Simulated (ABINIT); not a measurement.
## Single-point calculation, with input and output: HfO₂ (part 3 of 3)

HfO₂ (P4₂/nmc, 6 atoms in the cell); Kohn-Sham DFT of a periodic cell, PBE, JTH PAW PBE v2.0, no spin polarisation (ABINIT 10.8.3); cutoff 625.86 eV, 6×6×4 k-mesh, fermi-dirac of 0.05 eV. The structure derives from a Materials Project entry.

Geometry of the input (Å; fractional positions):
```
3.5580  0.0000  0.0000
0.0000  3.5580  0.0000
0.0000  0.0000  5.1719
Hf 0.0000  0.0000  0.0000
Hf 0.5000  0.5000  0.5000
O  0.0000  0.5000  0.1972
O  0.5000  0.0000  0.3028
O  0.5000  0.0000  0.8028
O  0.0000  0.5000  0.6972
```

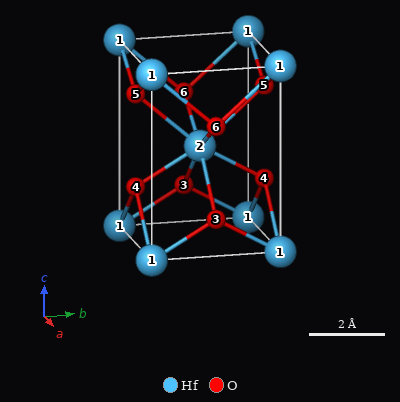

**Figure 1.** The structure as given in the input (ball-and-stick view of the cell of the calculation, seen slightly off an axis; atoms are numbered from 1 in the order of the input).

## What the program printed, continued
```
 cartesian forces (eV/Angstrom) at end:
    1     -0.00000000000000    -0.00000000000000    -0.00000000000000
    2     -0.00000000000000    -0.00000000000000    -0.00000000000000
    3     -0.00000000000000    -0.00000000000000     0.13314315126747
    4     -0.00000000000000    -0.00000000000000    -0.13314315126747
    5     -0.00000000000000    -0.00000000000000    -0.13314315126747
    6     -0.00000000000000    -0.00000000000000     0.13314315126747
 frms,max,avg= 6.2764283E-02 1.3314315E-01   0.000E+00  0.000E+00  0.000E+00 e/A
 length scales=  1.889726125908  1.889726125908  1.889726125908 bohr
              =  1.000000000000  1.000000000000  1.000000000000 angstroms
 Fermi (or HOMO) energy (eV) =   1.71170   Average Vxc (eV)= -11.82259
 Eigenvalues (   eV  ) for nkpt=  30  k points:
 kpt#   1, nband= 29, wtk=  0.00694, kpt=  0.0000  0.0000  0.0000 (reduced coord)
 -60.93718  -60.92027  -29.95855  -29.58086  -29.58086  -29.52151  -29.46897  -29.46897
 -18.72918  -17.11239  -16.74195  -16.14853   -5.99594   -5.42398   -5.22706   -5.22706
  -3.29859   -3.29859   -1.95357   -1.95357   -1.35065   -0.78107   -0.73857   -0.73857
   4.10564    4.11342    5.35773    5.57729    5.89792
 kpt#   2, nband= 29, wtk=  0.02778, kpt=  0.1667  0.0000  0.0000 (reduced coord)
 -60.93465  -60.91997  -29.91874  -29.65540  -29.56993  -29.55629  -29.53345  -29.47304
 -18.47732  -17.04987  -16.76067  -16.25533   -6.02446   -5.30996   -5.03990   -4.49280
  -3.65500   -3.28655   -2.20720   -2.16881   -1.35428   -1.23857   -0.90479   -0.72990
   4.40051    4.56461    5.24372    5.56732    6.52676
 kpt#   3, nband= 29, wtk=  0.02778, kpt=  0.3333  0.0000  0.0000 (reduced coord)
 -60.92871  -60.92027  -29.82349  -29.78806  -29.72200  -29.58733  -29.54262  -29.48665
 -17.89377  -17.05372  -16.76396  -16.46413   -5.52349   -5.12372   -4.50614   -4.22216
  -3.18089   -3.15703   -2.87148   -2.86684   -2.14610   -1.52016   -0.93405   -0.69832
   4.57492    4.80632    5.24397    5.56934    6.79439
 kpt#   4, nband= 29, wtk=  0.01389, kpt=  0.5000  0.0000  0.0000 (reduced coord)
 -60.92311  -60.92308  -29.83847  -29.83845  -29.68388  -29.68388  -29.51121  -29.51119
 -17.34340  -17.34339  -16.65513  -16.65511   -5.10190   -5.10189   -3.82558   -3.82553
  -3.71882   -3.71877   -2.83515   -2.83506   -2.09342   -2.09335   -0.79238   -0.79236
   4.51080    4.51080    5.54066    5.54073    6.87525
 kpt#   5, nband= 29, wtk=  0.02778, kpt=  0.1667  0.1667  0.0000 (reduced coord)
 -60.93226  -60.91955  -29.88223  -29.68681  -29.60465  -29.60304  -29.54171  -29.51243
 -18.23004  -16.96269  -16.78713  -16.36074   -5.89685   -5.15805   -4.92465   -4.27617
  -3.81605   -3.03351   -3.00312   -2.28495   -1.55520   -1.07551   -0.77497   -0.68362
   4.69919    4.75549    5.21435    5.46703    7.14566
 kpt#   6, nband= 29, wtk=  0.05556, kpt=  0.3333  0.1667  0.0000 (reduced coord)
 -60.92676  -60.91944  -29.80537  -29.79896  -29.74889  -29.60497  -29.57337  -29.53681
 -17.66239  -16.91188  -16.81031  -16.55703   -5.31411   -4.91372   -4.90013   -4.44809
  -4.04116   -2.86344   -2.85285   -2.60226   -1.72778   -1.15732   -0.94988   -0.69168
   4.89915    4.94367    5.22485    5.33534    6.91868
 kpt#   7, nband= 29, wtk=  0.02778, kpt=  0.5000  0.1667  0.0000 (reduced coord)
 -60.92172  -60.92169  -29.85566  -29.85564  -29.67666  -29.67666  -29.55889  -29.55887
 -17.15276  -17.15274  -16.71990  -16.71988   -5.04050   -5.04044   -4.58089   -4.58087
  -3.69621   -3.69615   -2.36344   -2.36337   -1.64960   -1.64953   -0.84974   -0.84972
   4.79569    4.79569    5.33422    5.33428    6.92390
 kpt#   8, nband= 29, wtk=  0.02778, kpt=  0.3333  0.3333  0.0000 (reduced coord)
 -60.92243  -60.91821  -29.87779  -29.85371  -29.72703  -29.64333  -29.59685  -29.59603
 -17.14635  -16.88884  -16.75899  -16.67426   -5.76671   -5.33050   -4.61414   -4.34040
  -4.14200   -3.09637   -2.37205   -1.79843   -1.59411   -1.08751   -1.00475   -0.82385
   4.92514    5.12637    5.27476    5.39190    6.79237
 kpt#   9, nband= 29, wtk=  0.02778, kpt=  0.5000  0.3333  0.0000 (reduced coord)
 -60.91893  -60.91890  -29.92163  -29.92163  -29.66416  -29.66416  -29.61570  -29.61570
 -16.89628  -16.89627  -16.71793  -16.71792   -5.95314   -5.95306   -4.06276   -4.06275
  -3.60134   -3.60128   -1.92827   -1.92821   -1.23074   -1.23067   -1.10689   -1.10687
   5.01655    5.01658    5.35796    5.35799    6.97228
 kpt#  10, nband= 29, wtk=  0.00694, kpt=  0.5000  0.5000  0.0000 (reduced coord)
 -60.91752  -60.91748  -29.96873  -29.96873  -29.66127  -29.66127  -29.62421  -29.62421
 -16.94532  -16.94532  -16.53531  -16.53531   -6.37855   -6.37847   -3.56507   -3.56500
  -3.49537   -3.49537   -1.71721   -1.71713   -1.44645   -1.44645   -1.19147   -1.19139
   5.14878    5.14881    5.52827    5.52830    6.67948
 kpt#  11, nband= 29, wtk=  0.01389, kpt=  0.0000  0.0000  0.2500 (reduced coord)
 -60.93470  -60.92271  -29.89929  -29.59070  -29.56454  -29.56454  -29.48548  -29.48548
 -18.47301  -17.08854  -16.98190  -16.29253   -5.44530   -5.06239   -5.06239   -4.85222
  -3.80769   -3.80769   -2.26478   -1.67336   -1.56072   -1.56072   -0.69954   -0.69954
   4.29406    4.42942    5.32041    5.34807    6.63686
 kpt#  12, nband= 29, wtk=  0.05556, kpt=  0.1667  0.0000  0.2500 (reduced coord)
 -60.93249  -60.92212  -29.88202  -29.65075  -29.62263  -29.55587  -29.51432  -29.48725
 -18.26080  -17.11229  -16.88614  -16.36652   -5.55131   -4.99392   -4.91162   -4.17730
  -3.90687   -3.81134   -2.20514   -1.90167   -1.75796   -1.55007   -1.15418   -0.88723
   4.60601    4.61870    5.29643    5.34086    6.96716
 kpt#  13, nband= 29, wtk=  0.05556, kpt=  0.3333  0.0000  0.2500 (reduced coord)
 -60.92750  -60.92151  -29.88851  -29.79869  -29.67677  -29.55450  -29.53444  -29.49482
 -17.80677  -17.24386  -16.67551  -16.48523   -5.19693   -4.90371   -4.50752   -4.07857
  -3.83588   -3.09298   -2.80920   -2.19047   -1.95060   -1.88435   -1.50948   -1.03870
   4.57571    4.99640    5.00710    5.42516    6.88947
 kpt#  14, nband= 29, wtk=  0.02778, kpt=  0.5000  0.0000  0.2500 (reduced coord)
 -60.92310  -60.92307  -29.90164  -29.90162  -29.61728  -29.61727  -29.51113  -29.51111
 -17.44800  -17.44798  -16.55556  -16.55555   -4.88361   -4.88360   -4.04272   -4.04266
  -3.65993   -3.65988   -2.38634   -2.38625   -2.30452   -2.30446   -1.18336   -1.18333
   4.58534    4.58534    5.27654    5.27660    6.85949
 kpt#  15, nband= 29, wtk=  0.05556, kpt=  0.1667  0.1667  0.2500 (reduced coord)
 -60.93039  -60.92141  -29.85828  -29.69119  -29.64874  -29.58381  -29.53328  -29.51910
 -18.04474  -17.03758  -16.87777  -16.44528   -5.45458   -4.90224   -4.89799   -4.25678
  -3.69206   -3.54706   -2.58774   -2.19126   -1.93325   -1.40266   -1.20032   -0.82458
   4.81267    4.82402    5.28267    5.30398    7.20912
 kpt#  16, nband= 29, wtk=  0.11111, kpt=  0.3333  0.1667  0.2500 (reduced coord)
 -60.92569  -60.92051  -29.86180  -29.79939  -29.71194  -29.58509  -29.56038  -29.54885
 -17.58639  -17.10221  -16.70943  -16.56932   -5.00183   -4.94402   -4.60172   -4.46462
  -3.92193   -3.25594   -2.56071   -2.47240   -1.73716   -1.59239   -1.27748   -1.00143
   4.81991    5.03379    5.16355    5.36992    6.93410
 kpt#  17, nband= 29, wtk=  0.05556, kpt=  0.5000  0.1667  0.2500 (reduced coord)
 -60.92171  -60.92168  -29.89048  -29.89046  -29.63903  -29.63903  -29.56007  -29.56006
 -17.25759  -17.25758  -16.61712  -16.61711   -4.90294   -4.90288   -4.33444   -4.33443
  -3.91473   -3.91467   -2.14440   -2.14433   -1.80656   -1.80650   -1.24856   -1.24853
   4.85576    4.85576    5.23656    5.23661    6.88866
 kpt#  18, nband= 29, wtk=  0.05556, kpt=  0.3333  0.3333  0.2500 (reduced coord)
 -60.92181  -60.91881  -29.85274  -29.83513  -29.76826  -29.65892  -29.59388  -29.58809
 -17.11411  -16.93534  -16.74049  -16.68325   -5.52631   -5.13276   -4.45932   -4.35643
  -4.01539   -3.27290   -2.64457   -1.76978   -1.69434   -1.50815   -1.15297   -0.90504
   4.93056    5.11276    5.40759    5.47677    6.93636
 kpt#  19, nband= 29, wtk=  0.05556, kpt=  0.5000  0.3333  0.2500 (reduced coord)
 -60.91892  -60.91889  -29.89526  -29.89525  -29.70164  -29.70163  -29.60659  -29.60659
 -16.91908  -16.91907  -16.69192  -16.69191   -5.67041   -5.67034   -4.10770   -4.10764
  -3.70840   -3.70839   -1.98360   -1.98356   -1.63160   -1.63156   -1.01389   -1.01382
   5.13114    5.13116    5.40574    5.40578    6.90518
 kpt#  20, nband= 29, wtk=  0.01389, kpt=  0.5000  0.5000  0.2500 (reduced coord)
 -60.91752  -60.91749  -29.92518  -29.92518  -29.70783  -29.70783  -29.62506  -29.62506
 -16.88255  -16.88255  -16.59270  -16.59270   -6.04618   -6.04611   -4.07803   -4.07796
  -3.23888   -3.23888   -1.97690   -1.97684   -1.80047   -1.80047   -0.86751   -0.86742
   5.26472    5.26473    5.60004    5.60009    6.75095
 kpt#  21, nband= 29, wtk=  0.00694, kpt=  0.0000  0.0000  0.5000 (reduced coord)
 -60.92873  -60.92869  -29.75007  -29.75007  -29.52790  -29.52790  -29.52235  -29.52235
 -17.82014  -17.82013  -16.64821  -16.64820   -4.69228   -4.69228   -4.41197   -4.41197
  -4.01084   -4.01082   -3.39208   -3.39206   -1.27716   -1.27716   -0.66036   -0.66036
   4.77030    4.77036    5.08271    5.08272    8.08958
 kpt#  22, nband= 29, wtk=  0.02778, kpt=  0.1667  0.0000  0.5000 (reduced coord)
 -60.92732  -60.92729  -29.79768  -29.75978  -29.58144  -29.53662  -29.52405  -29.51925
 -17.71695  -17.69882  -16.66225  -16.62819   -4.78906   -4.71939   -4.59795   -4.37921
  -3.90706   -3.45933   -3.06273   -3.06261   -1.71854   -1.45000   -1.06664   -0.89637
   4.71534    4.92626    5.07875    5.25260    7.42620
 kpt#  23, nband= 29, wtk=  0.02778, kpt=  0.3333  0.0000  0.5000 (reduced coord)
 -60.92451  -60.92448  -29.90322  -29.85803  -29.60297  -29.55148  -29.51600  -29.51321
 -17.58060  -17.54315  -16.59438  -16.52858   -4.74621   -4.73028   -4.38264   -4.29432
  -3.71130   -2.84926   -2.75954   -2.68478   -2.19942   -1.82729   -1.75233   -1.24052
   4.63048    4.74246    5.11922    5.28925    6.98381
 kpt#  24, nband= 29, wtk=  0.01389, kpt=  0.5000  0.0000  0.5000 (reduced coord)
 -60.92312  -60.92309  -29.94355  -29.94353  -29.57206  -29.57206  -29.51118  -29.51116
 -17.53313  -17.53311  -16.47554  -16.47553   -4.61296   -4.61294   -4.24665   -4.24658
  -3.44152   -3.44149   -2.57225   -2.57220   -2.04900   -2.04892   -1.60990   -1.60986
   4.64913    4.64913    5.01397    5.01402    6.91225
 kpt#  25, nband= 29, wtk=  0.02778, kpt=  0.1667  0.1667  0.5000 (reduced coord)
 -60.92592  -60.92589  -29.78641  -29.78641  -29.60171  -29.60169  -29.53092  -29.53091
 -17.56983  -17.56981  -16.66457  -16.66455   -4.79929   -4.79926   -4.53254   -4.53254
  -3.49220   -3.49218   -2.67772   -2.67768   -2.10949   -2.10946   -1.00008   -1.00004
   4.86976    4.86979    5.27654    5.27656    7.49363
 kpt#  26, nband= 29, wtk=  0.05556, kpt=  0.3333  0.1667  0.5000 (reduced coord)
 -60.92310  -60.92307  -29.87676  -29.83831  -29.65463  -29.59971  -29.55572  -29.54123
 -17.39178  -17.35926  -16.64543  -16.59629   -4.83807   -4.75931   -4.44715   -4.33462
  -3.61270   -3.29312   -2.72065   -2.47162   -2.07185   -2.02190   -1.41685   -1.16893
   4.76737    4.97220    5.13233    5.45531    7.05280
 kpt#  27, nband= 29, wtk=  0.02778, kpt=  0.5000  0.1667  0.5000 (reduced coord)
 -60.92170  -60.92166  -29.91719  -29.91718  -29.60782  -29.60781  -29.56286  -29.56285
 -17.33604  -17.33603  -16.54073  -16.54072   -4.68302   -4.68295   -4.29069   -4.29065
  -3.87614   -3.87611   -2.10034   -2.10031   -1.93813   -1.93806   -1.62125   -1.62119
   4.90042    4.90043    5.14411    5.14417    6.90645
 kpt#  28, nband= 29, wtk=  0.02778, kpt=  0.3333  0.3333  0.5000 (reduced coord)
 -60.92031  -60.92028  -29.82206  -29.82205  -29.74719  -29.74717  -29.58042  -29.58042
 -17.03065  -17.03064  -16.70826  -16.70825   -5.00889   -5.00884   -4.54248   -4.54245
  -3.25418   -3.25416   -2.95644   -2.95642   -1.47548   -1.47545   -1.20278   -1.20273
   4.99595    4.99598    5.55412    5.55415    7.14025
 kpt#  29, nband= 29, wtk=  0.02778, kpt=  0.5000  0.3333  0.5000 (reduced coord)
 -60.91892  -60.91889  -29.85639  -29.85637  -29.74685  -29.74683  -29.60237  -29.60237
 -16.93735  -16.93734  -16.67046  -16.67045   -5.03643   -5.03634   -4.81019   -4.81012
  -3.34129   -3.34129   -2.39587   -2.39584   -1.75441   -1.75436   -1.00054   -1.00046
   5.23635    5.23635    5.44462    5.44468    6.86225
 kpt#  30, nband= 29, wtk=  0.00694, kpt=  0.5000  0.5000  0.5000 (reduced coord)
 -60.91753  -60.91749  -29.81808  -29.81808  -29.81806  -29.81806  -29.62585  -29.62585
 -16.73495  -16.73495  -16.73493  -16.73493   -5.15702   -5.15693   -5.15138   -5.15131
  -2.56707   -2.56707   -2.56705   -2.56705   -2.07079   -2.07074   -0.70416   -0.70407
   5.36184    5.36185    5.68896    5.68903    6.80989
 Total charge density [el/Bohr^3]
)     Maximum=    1.0618E+00  at reduced coord.    0.5111    0.0000    0.8000
)Next maximum=    1.0618E+00  at reduced coord.    0.4889    0.0000    0.8000
)     Minimum=    3.6953E-03  at reduced coord.    0.0000    0.0000    0.5000
)Next minimum=    3.7173E-03  at reduced coord.    0.4889    0.4889    0.0000
   Integrated=    4.8000E+01

--- !EnergyTerms
iteration_state     : {dtset: 1, }
comment             : Components of total free energy in Hartree
kinetic             :  4.12379844860621E+01
hartree             :  2.69685661727517E+01
xc                  : -3.00372687765380E+01
Ewald energy        : -1.34893080225108E+02
psp_core            :  2.21648337872475E+01
local_psp           : -5.53656392222451E+01
PAW spherical_terms : -3.52000144592114E+01
internal            : -1.65124618237041E+02
'-kT*entropy'       :  3.75981243595613E-15
total_energy        : -1.65124618237041E+02
total_energy_eV     : -4.49326976556827E+03
...

--- !EnergyTermsDC
iteration_state     : {dtset: 1, }
comment             : '"Double-counting" decomposition of free energy'
band_energy         : -2.97339905279446E+01
Ewald energy        : -1.34893080225108E+02
psp_core            :  2.21648337872475E+01
xc_dc               : -3.35772534280479E+01
PAW spherical_terms :  1.09148578215443E+01
internal            : -1.65124632572308E+02
'-kT*entropy'       :  3.75981243595613E-15
total_energy_dc     : -1.65124632572308E+02
total_energy_dc_eV  : -4.49327015565077E+03
...

--- !EnergyTermsWithPAWCore
iteration_state     : {dtset: 1, }
comment             : 'Components of total free energy, including PAW core contributions'
Total energy        : -3.04584743781483E+04
Total energy DC     : -3.04584743924836E+04
Total energy (eV)   : -8.28817310767110E+05
Total energy DC (eV): -8.28817311157193E+05
...

 Cartesian components of stress tensor (hartree/bohr^3)
  sigma(1 1)= -2.42593902E-04  sigma(3 2)=  0.00000000E+00
  sigma(2 2)= -2.42593902E-04  sigma(3 1)=  0.00000000E+00
  sigma(3 3)= -2.11445894E-04  sigma(2 1)=  0.00000000E+00

-Cartesian components of stress tensor (GPa)         [Pressure=  6.8319E+00 GPa]
- sigma(1 1)= -7.13735901E+00  sigma(3 2)=  0.00000000E+00
- sigma(2 2)= -7.13735901E+00  sigma(3 1)=  0.00000000E+00
- sigma(3 3)= -6.22095297E+00  sigma(2 1)=  0.00000000E+00

== END DATASET(S) ==============================================================
================================================================================

 -outvars: echo values of variables after computation  --------
            acell      1.8897261259E+00  1.8897261259E+00  1.8897261259E+00 Bohr
           etotal     -1.6512463257E+02
            fcart     -0.0000000000E+00 -0.0000000000E+00 -1.4456028961E-19
                      -0.0000000000E+00 -0.0000000000E+00 -1.4456028963E-19
                      -0.0000000000E+00 -0.0000000000E+00  2.5892220541E-03
                      -0.0000000000E+00 -0.0000000000E+00 -2.5892220541E-03
                      -0.0000000000E+00 -0.0000000000E+00 -2.5892220541E-03
                      -0.0000000000E+00 -0.0000000000E+00  2.5892220541E-03
            rprim      3.5580193300E+00  0.0000000000E+00  0.0000000000E+00
                       0.0000000000E+00  3.5580193300E+00  0.0000000000E+00
                       0.0000000000E+00  0.0000000000E+00  5.1718612100E+00
           strten     -2.4259390183E-04 -2.4259390183E-04 -2.1144589366E-04
                       0.0000000000E+00  0.0000000000E+00  0.0000000000E+00
           xangst      0.0000000000E+00  0.0000000000E+00  0.0000000000E+00
                       1.7790096650E+00  1.7790096650E+00  2.5859306050E+00
                       0.0000000000E+00  1.7790096650E+00  1.0199317849E+00
                       1.7790096650E+00  0.0000000000E+00  1.5659988201E+00
                       1.7790096650E+00  0.0000000000E+00  4.1519294251E+00
                       0.0000000000E+00  1.7790096650E+00  3.6058623899E+00
             xred      0.0000000000E+00  0.0000000000E+00  0.0000000000E+00
                       5.0000000000E-01  5.0000000000E-01  5.0000000000E-01
                       0.0000000000E+00  5.0000000000E-01  1.9720788000E-01
                       5.0000000000E-01  0.0000000000E+00  3.0279212000E-01
                       5.0000000000E-01  0.0000000000E+00  8.0279212000E-01
                       0.0000000000E+00  5.0000000000E-01  6.9720788000E-01
 Calculation completed.
```

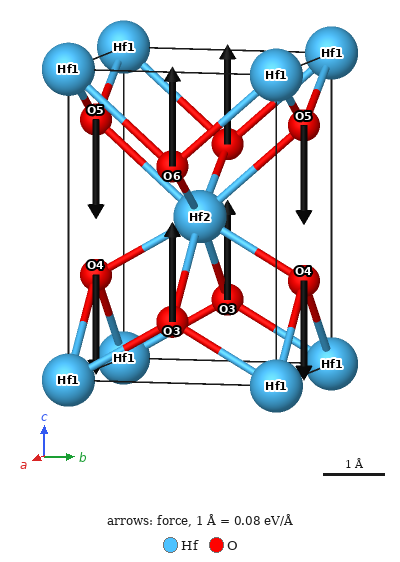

**Figure 2.** Forces on the atoms as black arrows (ball-and-stick view of the cell of the calculation, seen slightly off an axis; atoms are numbered from 1 in the order of the input). The largest act on all 4 O atoms (0.13 eV/Å). The geometry is not a stationary point of this energy.

## Results in brief

| quantity | value |
| --- | --- |
| outcome | converged |
| space group (tolerance 0.01 Å) | P4₂/nmc (137) |
| electrons treated | 48 |
| free energy | −4493.2702 eV |
| Fermi energy | 1.712 eV |
| gap on the k-point mesh | 4.77 eV |
| pressure | 6.83 GPa |
| largest force (length of the vector) | 0.133 eV/Å |
| hardware | 1 thread of Arm Neoverse V1, 24 GiB of memory available, shared host |
| wall time | 1.8 min |
| peak memory | 0.18 GiB |

## Notes

Spin–orbit coupling is left out, which matters for Hf. The cell is under a pressure of 6.8 GPa at this level, so it is not at its volume of zero pressure.
